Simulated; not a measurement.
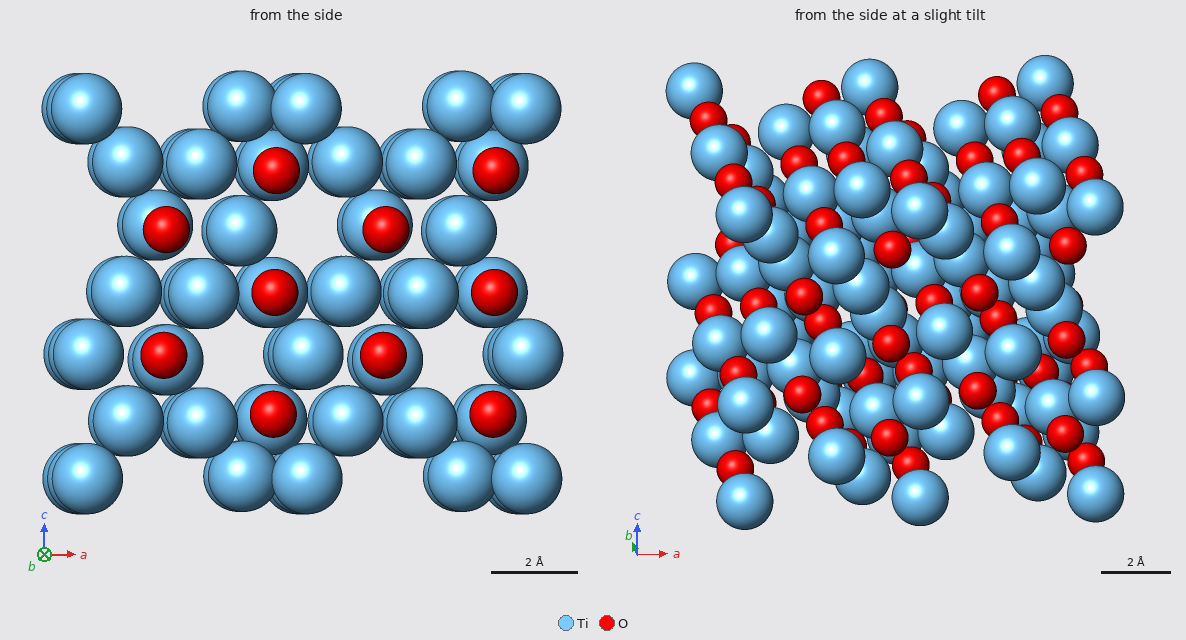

A spheres-only picture of a periodic slab, seen from the side and from the side at a slight tilt. The surface normal points up in side views; the vacuum is left out. 2×2 cells are drawn in the plane, with atoms at the edges repeated.

The cell holds 17 Ti, 17 O. The slab was cut from bulk TiO (C2/m).

> Which species face the vacuum on either side?

The top face ends in O and Ti, the bottom face in O and Ti. The two faces are alike.

> What is the slab's thickness, atom centre to atom centre?

About 9 Å from the lowest to the highest atom.

> Name the atomic layers in order from the top face down.

Seven planes: TiO / TiO / TiO / TiO / TiO / TiO / TiO.

> Which (hkl) is this?

(1 1 1).

Method used: unnamed code, DFT PBE, scalar-relativistic, plane waves, PAW. It ran with 420 eV cutoff, k-point mesh 7×5×1, Gaussian smearing of 0.1 eV, no spin polarisation.

> What work functions does the calculation give?

3.38 eV on both faces.

The initial geometry was a structure based on an entry of the Crystallography Open Database, from which, or from its relaxed cell, a slab was cut. The atoms were relaxed in a fixed cell with DFT PBE, scalar-relativistic, plane waves, PAW.

Run time: the PBE relaxation behind this (34 atoms in its input) took 20 min of wall time on 4 threads of Arm Neoverse V2, with a peak memory of 4.4 GiB. Launch command: `dft run input.yaml --threads 4 --pin off --max-ram 10240MiB --backend cpu --events-out ev --progress --plain --runs-dir out`. The host was shared with other jobs. The program was a development build.
